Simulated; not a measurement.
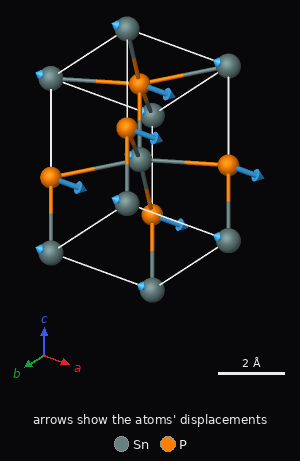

The lowest optical mode of a crystal of SnP, space group I4mm (No. 107), at the zone centre. Displacements are drawn as blue arrows; their common scale and sign are arbitrary. A ball-and-stick model of the conventional cell (2 times the calculation's cell), seen from a free direction. Lengths and directions refer to the drawn axes.

These are results of an electronic-structure code, DFT PBE, scalar-relativistic, plane waves, PAW, not measurements.

Input file:
```yaml
crystal:
  lattice:
    - [-1.9341448397, 1.9341448397, 3.0513943491]
    - [1.9341448397, -1.9341448397, 3.0513943491]
    - [1.9341448397, 1.9341448397, -3.0513943491]
  atoms:
    - { symbol: Sn, position: [-0.0019404834, -0.0019404834, 0.0] }
    - { symbol: P, position: [0.4299404834, 0.4299404834, 0.0] }
basis:
  ecutwfc: 420
kpoints:
  mp_grid: { grid: [20, 20, 20] }
hamiltonian:
  xc: pbe
scf:
  occupations: { method: fermi_dirac, width: 0.15 }
output:
  eigenvalues: true
phonons:
  method: dfpt
  eigenvectors: true
```

Launched with:
```bash
dft run input.yaml --threads 1 --pin off --max-ram 2560MiB --backend cpu --events-out ev --progress --plain --runs-dir out
```

The frequencies depend somewhat on the k-mesh and the smearing.

**Is this crystal at a minimum with respect to the drawn distortion?**

Yes: this softest mode has a real frequency, and so have all others here. That speaks for this wave vector alone: the rest of the zone isn't judged here. This is the E mode (doubly degenerate; one member of the set is drawn) at 187 cm⁻¹, the lowest optical level, infrared- and Raman-active by symmetry. The P sublattice moves against the Sn sublattice, along a; the kinetic energy is shared as P 79 %, Sn 21 %. In this calculation the crystal has no gap, so free carriers would screen its infrared response.

The PBE phonon run behind this took 9.7 min (wall time) on one thread of Intel Xeon at 2.7 GHz, with a peak memory of 2 GiB. The host was shared, so the time is rough. The program was a development build.
